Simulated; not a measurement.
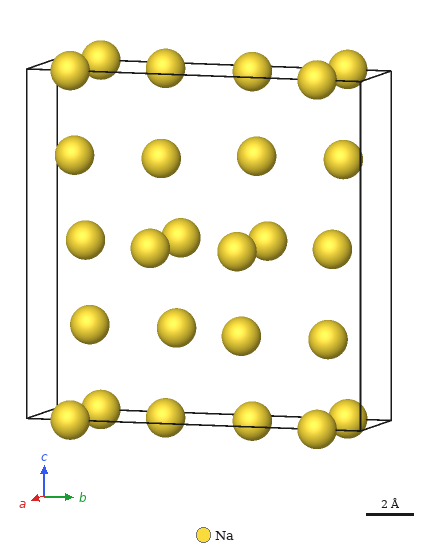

The starting point is a symmetric starting cell of Na (made from another compound by putting Na in place of Rb). A spheres-only model of the conventional cell (4 times the calculation's cell), seen slightly off an axis. Lengths and directions refer to the drawn axes.

The calculation used an electronic-structure code, DFT PBE, scalar-relativistic, plane waves, PAW. (plane-wave cutoff 420 eV; k-point mesh 10 × 10 × 10; occupations gaussian; smearing width 0.1 eV; no spin polarisation)

The variant: All lengths are scaled by +3.7 % (volume +11.4 %), the atoms keeping their fractional coordinates. No relaxation follows. The starting cell wasn't computed here and needn't be at equilibrium, so pressure and forces aren't due to the change alone.

Input
```yaml
crystal:
  lattice:
    - [0.0, 7.8266480622, 7.8342646183]
    - [2.1666515137, 0.0, 7.8342646183]
    - [2.1666515137, 7.8266480622, 0.0]
  atoms:
    - { symbol: Na, position: [0.12998075, 0.87001925, 0.12998075] }
    - { symbol: Na, position: [0.12001925, 0.37998075, 0.12001925] }
    - { symbol: Na, position: [0.87001925, 0.12998075, 0.87001925] }
    - { symbol: Na, position: [0.37998075, 0.12001925, 0.37998075] }
basis:
  ecutwfc: 420
kpoints:
  mp_grid: { grid: [10, 10, 10] }
hamiltonian:
  xc: pbe
scf:
  occupations: { method: gaussian, width: 0.1 }
output:
  forces: true
  stress: true
  eigenvalues: true
```

**What does the calculation give for the changed structure?**

The pressure is −1.4 GPa (not all of it need come from the change, since the unchanged cell can be under pressure at this level too). The largest forces, 0.034 eV/Å, act on Na1, Na2, Na3 and Na4. The space group stays Fddd (No. 70).

Drawn alike, the variant:

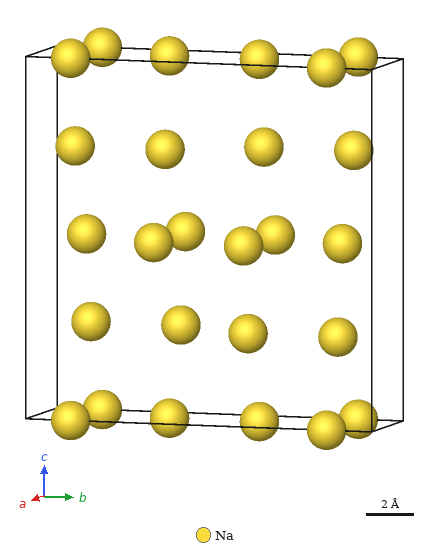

Time and hardware: the PBE single point behind this (4 atoms in its input) needed 20 s of wall time on one thread (processor not recorded). The program was a development build.
